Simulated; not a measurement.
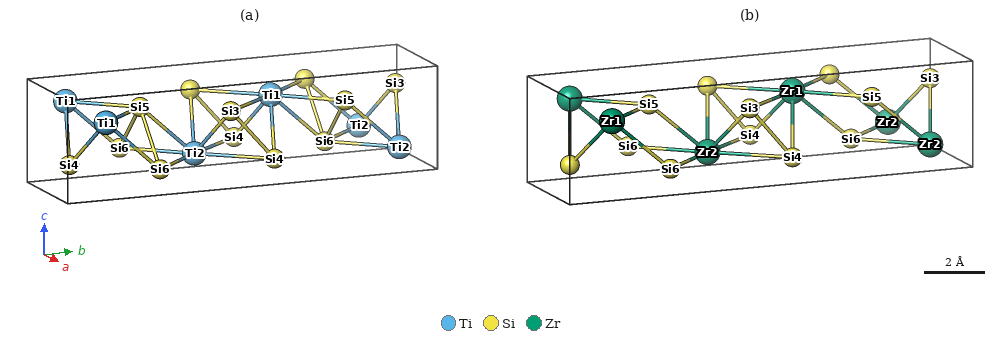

Left: crystalline TiSi$_{2}$ (set up in Cmcm). Right: the same structure after one change, at the same scale. Style: ball-and-stick. Shown: the conventional cell (2 times the calculation's cell), slightly off an axis. Lengths and directions refer to the drawn axes.

Theory: DFT PBE, scalar-relativistic, plane waves, PAW. (plane-wave cutoff 420 eV; k-point mesh 10 × 10 × 10; occupations gaussian; smearing width 0.1 eV; no spin polarisation)

Q: Which change leads from the left to the right?

A: Every titanium atom is replaced by zirconium, which gives ZrSi2. Cell and atoms are relaxed again (to zero pressure within 0.1 GPa, forces under 0.01 eV/Å).

Q: And its effect?

A: The volume per atom goes from 14.35 to 16.80 Å³. Cell: a 3.548 → 3.705 Å (+4.4 %), b 13.561 → 14.788 Å (+9.1 %), c 3.579 → 3.679 Å (+2.8 %). Volume +17.1 %. The space group stays Cmcm (No. 63).

Cost: of two of the runs behind this (PBE cell relaxation; inputs of 6 atoms), the shorter took 2.1 min of wall time and the longer 2.4 min, on one thread of Arm Neoverse V1 or Arm Neoverse V2. The hosts were shared, so the times are rough. The program was a development build.
